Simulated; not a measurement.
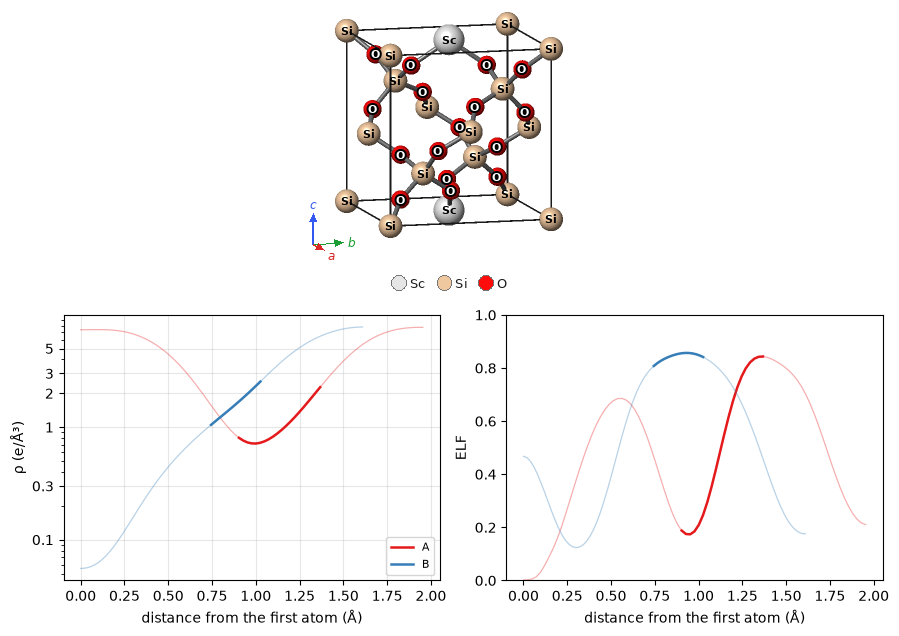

*ScSi₇O₁₆ (cell with a defect). Valence pseudo-density and ELF along straight lines between neighbouring atoms. Thin, pale parts lie inside the atomic spheres. The structure is drawn too.*

Spin-polarised.

All numbers below come from DFT PBE, scalar-relativistic, plane waves, PAW.

The density is the valence pseudo-density of a PAW calculation; it isn't the true density close to the nuclei.

```
CELL_PARAMETERS angstrom
5.02630 -5.02630 0.00000
-5.02630 -5.02630 0.00000
0.00000 0.00000 -7.37173
ATOMIC_POSITIONS crystal
Sc 0.50000 0.50000 0.00000
Si 0.00000 0.50000 0.53212
Si 0.00000 0.00000 0.00000
Si 0.50000 0.00000 0.46788
Si 0.76992 0.26521 0.26409
Si 0.26521 0.23008 0.73591
Si 0.23008 0.73479 0.26409
Si 0.73479 0.76992 0.73591
O 0.92674 0.31837 0.41671
O 0.45169 0.27795 0.85092
O 0.42386 0.82189 0.34986
O 0.89709 0.84971 0.87028
O 0.84971 0.10291 0.12972
O 0.31837 0.07326 0.58329
O 0.27795 0.54831 0.14908
O 0.82189 0.57614 0.65014
O 0.72205 0.45169 0.14908
O 0.17811 0.42386 0.65014
O 0.15029 0.89709 0.12972
O 0.68163 0.92674 0.58329
O 0.57614 0.17811 0.34986
O 0.10291 0.15029 0.87028
O 0.07326 0.68163 0.41671
O 0.54831 0.72205 0.85092
```

Which curve belongs to which contact (Sc–O and Si–O)? The first atom named is at distance zero.

Curve A: Sc–O (1.95 Å): ρ at the midpoint is about 0.72 e/Å³; the ELF peaks at about 0.85 in the valence shell of O, 0.6 Å from its nucleus, and drops to about 0.15 between the two atoms: no localised pair shows between them. Curve B: Si–O (1.61 Å): the density is about 1.3 e/Å³ at the midpoint; the ELF peaks at about 0.85 between the atoms; a shared but strongly polarised pair.

The PBE relaxation behind this (24 atoms in its input) took 17 s of wall time on 8 threads of Arm Neoverse V1, with a peak memory of 0.59 GiB. Launch command: `dft run input.yaml --threads 8 --pin off --max-ram 16384MiB --backend cpu --events-out ev --progress --plain --runs-dir out`. The host was shared with other jobs. The program was a development build.
